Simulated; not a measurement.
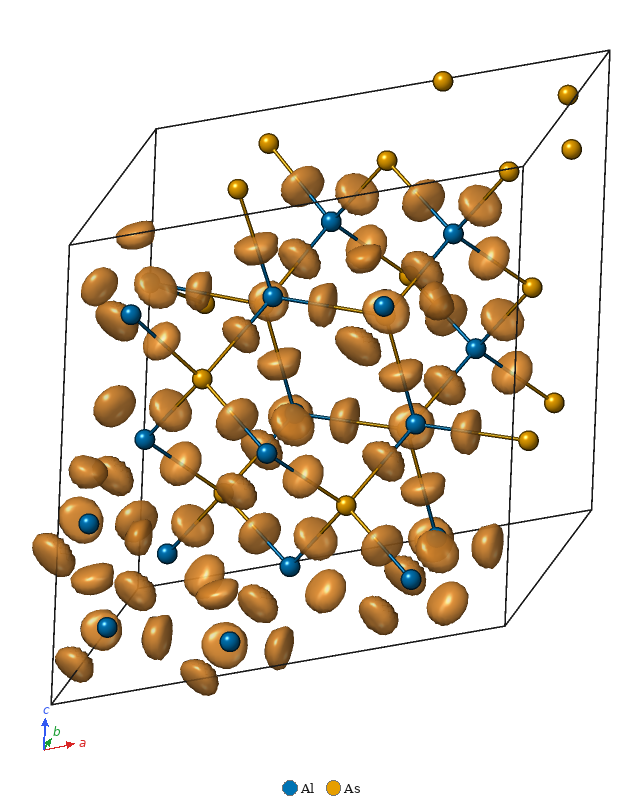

Al18As19 (cell charge +1, with a compensating background) (cell with a defect). Isosurface of the electron localisation function at 0.85 (orange), seen slightly off an axis. Only the valence region is drawn (cores and ρ < 0.01 e/Å³ removed). Sticks mark near contacts.

These are results of an electronic-structure code, DFT PBE, scalar-relativistic, plane waves, PAW, not measurements.

Core electrons are frozen (PAW), and the valence fields are smoothed inside the atomic spheres.

```
CELL_PARAMETERS angstrom
0.00000 -7.00035 -6.64117
-6.06248 3.50017 -6.64117
6.06248 3.50017 -6.64117
ATOMIC_POSITIONS crystal
Al 0.43657 0.44473 0.11328
Al 0.10261 0.77784 0.11406
Al 0.43627 0.11138 0.44412
Al 0.43721 0.77794 0.77935
Al 0.10324 0.44592 0.44670
Al 0.76742 0.11141 0.11292
Al 0.76934 0.77880 0.44604
Al 0.12164 0.11610 0.79850
Al 0.76984 0.44597 0.78004
Al 0.38001 0.06127 0.05659
Al 0.04747 0.38468 0.06295
Al 0.38351 0.72190 0.38548
Al 0.38578 0.38485 0.72426
Al 0.05757 0.05512 0.36987
Al 0.70890 0.72186 0.06020
Al 0.71392 0.38627 0.39072
Al 0.05399 0.70214 0.73116
Al 0.69315 0.05539 0.73398
As 0.31027 0.32270 0.98707
As 0.97509 0.64874 0.99544
As 0.32162 0.98638 0.31140
As 0.31838 0.64916 0.65168
As 0.97817 0.31760 0.32665
As 0.63485 0.98635 0.99816
As 0.64692 0.65000 0.32361
As 0.13047 0.96032 0.60737
As 0.64949 0.31793 0.65496
As 0.26503 0.92448 0.94183
As 0.92038 0.26676 0.93475
As 0.25542 0.59665 0.26554
As 0.25793 0.26661 0.59711
As 0.92043 0.92999 0.26397
As 0.58872 0.59678 0.93215
As 0.58888 0.26472 0.26560
As 0.92157 0.59874 0.59838
As 0.58726 0.92997 0.59714
As 0.93106 0.96071 0.80585
```

### What do the ELF domains correspond to?

The ELF exceeds this value in 68 regions between bonded Al–As atoms (shared pairs) and two pockets between the atoms, centred on no nucleus (multi-centre or interstitial), counted in one cell of 37 atoms. Any copies at cell faces, edges or corners count once. Profiles from the grid: Al–As (2.39 Å): the ELF peaks at about 0.90 between the atoms; localised, covalent bonding. As–As (2.41 Å): the ELF reaches about 0.60 near the midpoint.

Run time: the PBE relaxation behind this (37 atoms in its input) needed 1.8 min of wall time on 4 threads of Intel Xeon Platinum 8259CL (Skylake/Cascade Lake), with a peak memory of 3.3 GiB. Launch command: `dft run input.yaml --threads 4 --pin off --max-ram 10240MiB --backend cpu --events-out ev --progress --plain --runs-dir out`. The host was shared, so the time is rough. The program was a development build.
